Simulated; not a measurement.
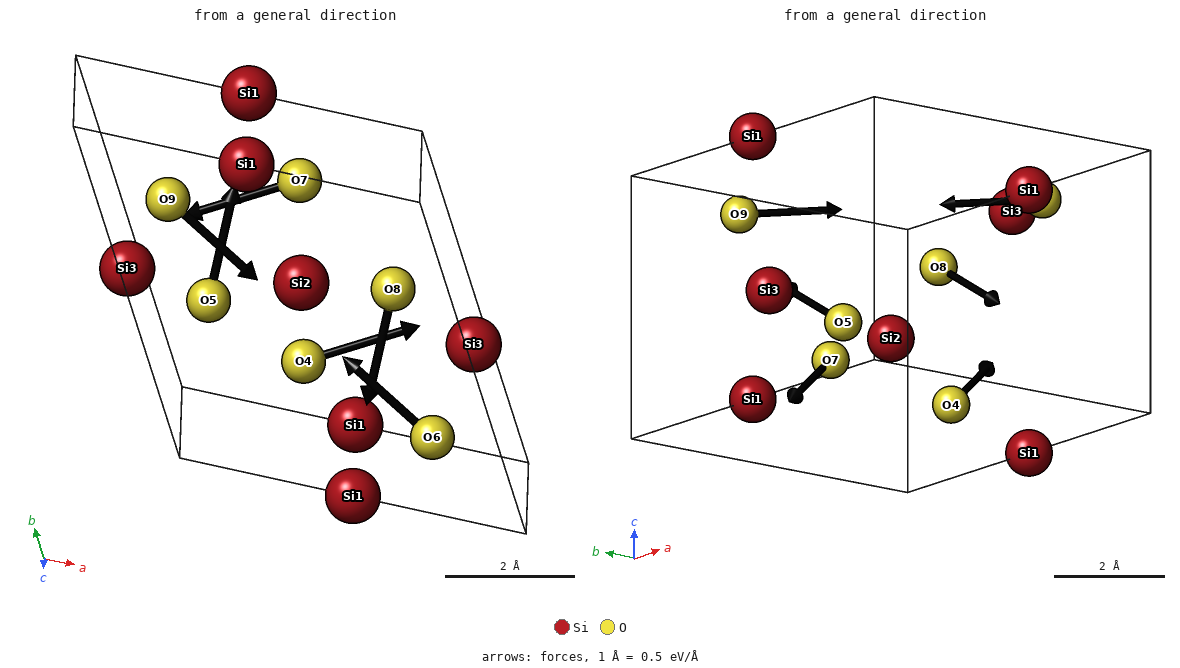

Spheres-only representation of a periodic structure, projected from two general directions. The lines enclose the simulation cell; boundary atoms appear with their images. The arrows are the computed forces on the atoms.

System: SiO$_{2}$. Theory: DFT PBE, scalar-relativistic, plane waves, PAW. Numerical settings: a kinetic-energy cutoff of 420 eV, a 6×6×4 grid in reciprocal space, Gaussian smearing of 0.05 eV, no spin polarisation.

Q: Has this structure been optimised to equilibrium?

A: No. The atoms still feel forces of up to about 0.79 eV/Å, far above a usual threshold of 0.01 to 0.03 eV/Å.

The structure was taken from a measured structure from the Crystallography Open Database. The cell was then strained or its atoms displaced on purpose. It was the input of a calculation with the program.

The PBE single point behind this (9 atoms in its input) took 3.8 s of wall time on 2 threads of Intel Xeon at 2.6 GHz (Ice Lake), with a peak memory of 0.42 GiB. The host was shared with other jobs. The program was a development build.
